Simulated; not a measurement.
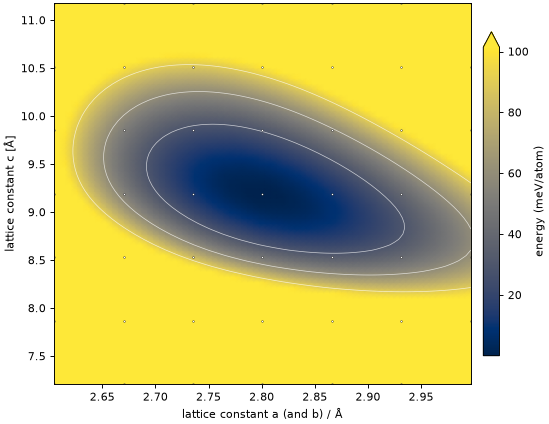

Al (P6_3/mmc, No. 194; 4 atoms in the cell). The energy is mapped over the lattice constants a and c of the conventional cell. The first coordinate is: lattice constant a (and b); the second: lattice constant c. Nothing is relaxed (symmetry fixes all fractional coordinates). The scan uses a 7 × 7 grid. Points are written as (first, second). Energies: meV/atom, counted from the lowest grid point. Computed with DFT PBEsol+D3(BJ), scalar-relativistic, plane waves, PAW. Settings: cutoff 420 eV, k-mesh 18×18×6 in the order of the run's cell vectors, gaussian smearing 0.15 eV, no spin polarisation.

In the figure: a smooth colour map with a few white contour lines, dots at the grid points, one colour for all values above the top of the scale. Between grid points the surface is interpolated.

> Estimate the position of the minimum and the force constants in these coordinates.

The interpolated minimum is at lattice constant a (and b) ≈ 2.801 Å, lattice constant c ≈ 9.19 Å. The curvatures there are about 22 eV/Å² and 0.7 eV/Å², with a cross term of about 1.8 eV/Å² (per cell of 4 atoms). Round the minimum the valley is somewhat tilted: raising lattice constant a (and b) shifts the best value of lattice constant c downwards (coupling k₁₂/√(k₁₁k₂₂) about 0.5).

PAW datasets: the set soft_1.

Run time: the run behind this (4 atoms in its input) took 5.9 min (wall time) on 2 threads of Intel Xeon at 2.5 GHz (Skylake/Cascade Lake). Launch command: `dft run input.yaml --threads 2 --pin off --max-ram 4096MiB --backend cpu --events-out ev --progress --plain --runs-dir out`. The host was shared with other jobs. The program was a development build.
